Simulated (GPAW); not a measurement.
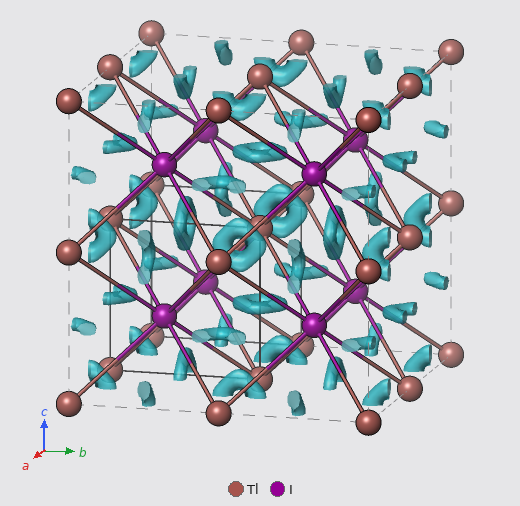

Bond-valence mismatch map for Li+ in TlI (Pm-3m): the teal surface encloses the points where |V − 1| < 0.4 v.u. (2×2×2 cells, view slightly off an axis). Pale faces close the region where the drawn box cuts it.

At each point the valence sum V of a Li+ ion is computed from the anions within 5 Å (s = exp((R0 − d)/b), R0 fitted to published crystal structures with b = 0.37 Å; R0: Li+–I 2.334 Å). Points too close to the other cations are excluded (2.0 Å from Tl). Li+ is a guest here, not part of the formula. This is an empirical screen for pathways, not an energy calculation.

Source of the atomic positions: an entry of the Crystallography Open Database, as set up for an electronic-structure calculation.

```xyz
2
Lattice="4.1980 0.0000 0.0000 0.0000 4.1980 0.0000 0.0000 0.0000 4.1980" Properties=species:S:1:pos:R:3 pbc="T T T"
Tl    0.0000    0.0000    0.0000
I     2.0990    2.0990    2.0990
```

What pathways for Li+ does the map suggest at this level?

Answer. No path at this level: the regions are isolated pockets that do not connect across cells.

At which mismatch do paths open?

Answer. No path opens below 0.7 v.u. These are grid estimates, good to about 0.1 v.u.

Run time: a run of the PBE single point behind this (2 atoms in its input) took 7.9 s of wall time on one thread of Intel Xeon 6975P-C (Granite Rapids). The host was shared, so the time is rough.
